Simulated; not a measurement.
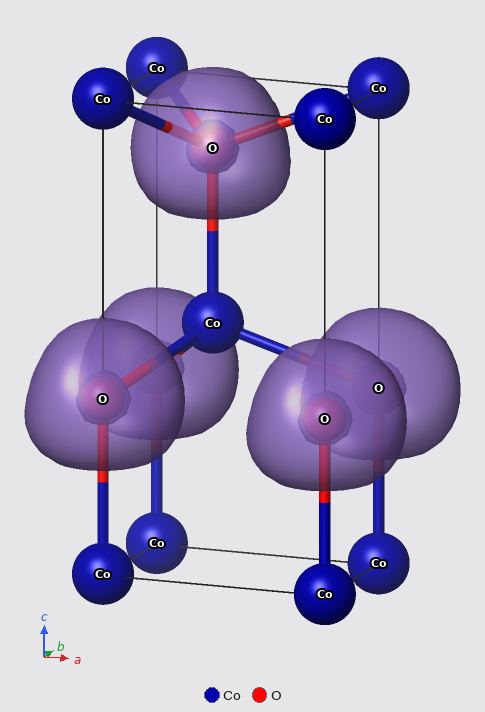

The picture shows: CoO. Isosurface of the electron localisation function at 0.6 (purple), seen slightly off an axis. Only the valence region is drawn (cores and ρ < 0.01 e/Å³ removed). Sticks mark near contacts.

Space group P6₃mc (the run itself found P3m1); a cell that goes back to a database of computed crystals (as listed there, or changed since), not necessarily the ambient phase; computed pressure about −10 GPa in this cell; spin-polarised.

These are results of an electronic-structure code, Kohn-Sham DFT of a periodic cell, PBEsol, built-in PAW, not measurements.

> Where are the electrons localised?

At this value the surface marks out two regions wrapped around O (the valence shell of each), counted in one cell of 4 atoms. Regions shared between cells count once.

Values along some short contacts:
Co–O (1.92 Å): the ELF peaks at about 0.85 in the valence shell of O, 0.6 Å from its nucleus, and is about 0.20 at the midpoint (no shared electron pair shows on this line). Co–O (1.97 Å): the ELF peaks at about 0.85 in the valence shell of O, 0.6 Å from its nucleus, and is about 0.20 at the midpoint: no shared electron pair shows on this line.

The PBEsol single point behind this (4 atoms in its input) needed 53 s on 2 threads of Intel Xeon at 2.5 GHz (Skylake/Cascade Lake), with a peak memory of 0.45 GiB. The command was `dft run input.yaml --threads 2 --pin off --max-ram 5632MiB --backend cpu --events-out ev --progress --plain --runs-dir out`. The host was shared, and the program was a development build.
